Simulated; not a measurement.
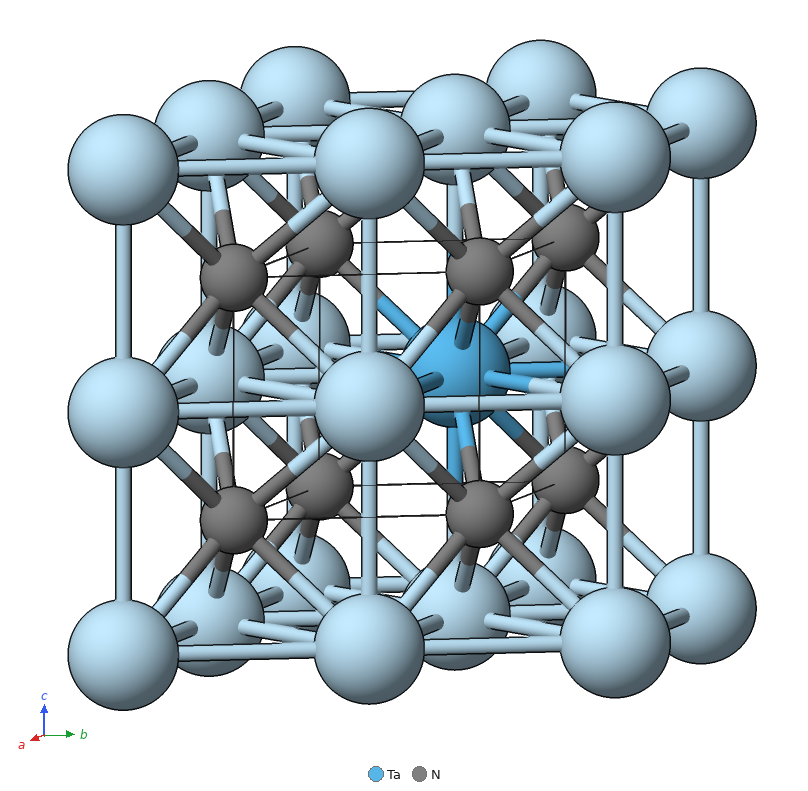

Shown here is a ball-and-stick view of the crystal, taken slightly off an axis. The wireframe shows the conventional unit cell. The first bonded neighbours in the surrounding cells are also shown, in fainter colours. Cell: a = 2.95 Å, b = 2.95 Å, c = 2.90 Å, α = 90.00°, β = 90.00°, γ = 120.00°.

The cell started as a structure as deposited in the Crystallography Open Database. Earlier steps of the study may have refined or changed the cell and positions. It went into a calculation with the program.

> Describe the crystal.

The stoichiometry is TaN. The symmetry is that of P-6m2 (No. 187), on a primitive hexagonal lattice. It belongs to the family called tungsten carbide (WC) type. Cell content 1 Ta, 1 N; Z = 1. Around each Ta lie eight Ta and six N (about 2.9 to 3.0 Å to Ta, 2.2 Å to N). Each N has six Ta in a trigonal prismatic arrangement at about 2.2 Å. The bonds build a three-dimensional framework.

The calculation used an electronic-structure code, DFT PBE, scalar-relativistic, plane waves, PAW, with wavefunction cutoff 420 eV, k-points on an 18×18×14 grid, Gaussian smearing of 0.1 eV, no spin polarisation.

> Is the electronic structure metallic or gapped?

No gap: in this calculation bands cross the Fermi level.

> What charge does Bader's analysis assign to each element?

Ta +1.60 e; N -1.60 e.

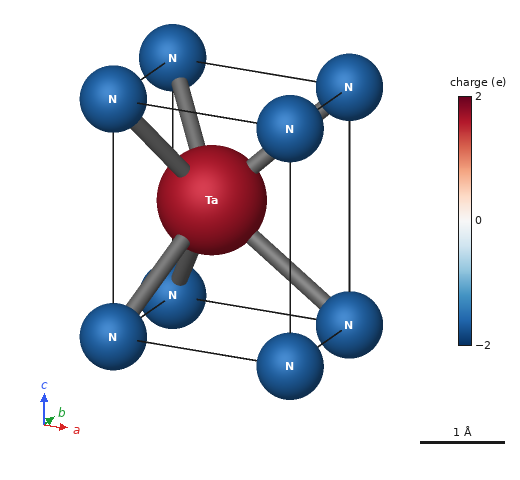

The atoms coloured by those charges. The run's cell of 2 atoms is drawn.

> Does the calculation find this structure at rest?

Yes. All forces vanish to within 0.01 eV/Å. The pressure is 0.0 GPa, close to zero.

Cost: a run of the PBE single point behind this (2 atoms in its input) needed 37 s of wall time on one thread of Arm Neoverse V2. Command: `dft run input.yaml --threads 1 --pin off --max-ram 2560MiB --backend cpu --events-out ev --progress --plain --runs-dir out`. The host was shared, so the time is rough. The program was a development build.
